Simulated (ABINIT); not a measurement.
System: Be₂C, space group Fm-3m (No. 225).

Starting cell:
```yaml
crystal:
  lattice:
    - [0.00000, 2.16500, 2.16500]
    - [2.16500, 0.00000, 2.16500]
    - [2.16500, 2.16500, 0.00000]
  atoms:
    - { symbol: C, position: [0.00000, 0.00000, 0.00000] }
    - { symbol: Be, position: [0.75000, 0.75000, 0.75000] }
    - { symbol: Be, position: [0.25000, 0.25000, 0.25000] }
```

Calculation (ABINIT 10.8.3): Born effective charges by linear response at the zone centre, in units of the proton charge, Cartesian axes of the given cell; plane-wave DFT, no spin polarisation. Level: PBE.

| setting | value |
| --- | --- |
| k mesh | 6×6×6 |
| occupations | fixed |
| potentials | PseudoDojo NC SR PBE v0.4.1 standard |
| wave cutoff | 952.4 eV |
| program settings | cutoff over hint 0.8 |

Describe the result: the mean Born effective charge of each atom. The cases: C; Be 1; Be 2.

The largest in size is that of C, −3.08 e, and the charges add up to 0.00 e. The charges are isotropic.

| atom | mean Born effective charge (e) |
| --- | --- |
| C | −3.083 |
| Be 1 | 1.541 |
| Be 2 | 1.541 |

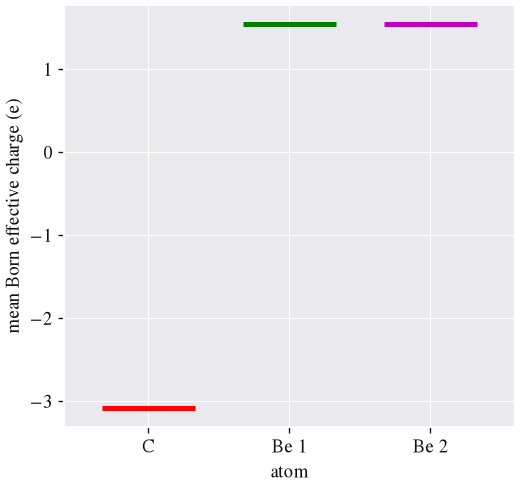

Note: cutoff too low for stress; shifted mesh, misses the zone centre; the cutoff is too low for a sound stress, which is left out.

Cost: the ABINIT run behind this (3 atoms in its input) took 72 s of wall time on 4 MPI ranks of Arm Neoverse V1. The host was shared with other jobs.
